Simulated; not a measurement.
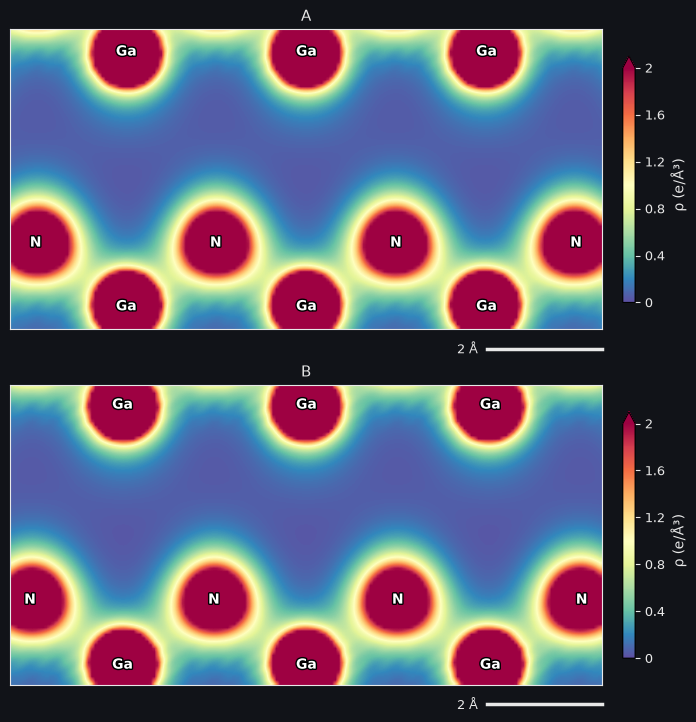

GaN. The valence electron density of two cells that differ in size, on the (11̄0) plane of each (indices in the axes of the calculation cell), at one length scale and on one colour scale: B has 11.4 Å³ an atom and A 10.8.

These are results of Kohn-Sham DFT of a periodic cell, r2SCAN-EpsX, built-in PAW, not measurements.

Q: What changes from the larger cell to the smaller?

A: From the larger cell to the smaller, Ga–N goes from 1.95 to 1.91 Å, and the density at its midpoint from 0.74 to 0.8 e/Å³; the pressure goes from −3.9 to 10 GPa; the Kohn–Sham gap goes from 3.4 eV to 4.0 eV.

Time and hardware: of two timed runs behind this, the shorter took 11 s of wall time and the longer 88 s, on 2 threads of Intel Xeon 6975P-C (Granite Rapids). Shared hosts; development build.
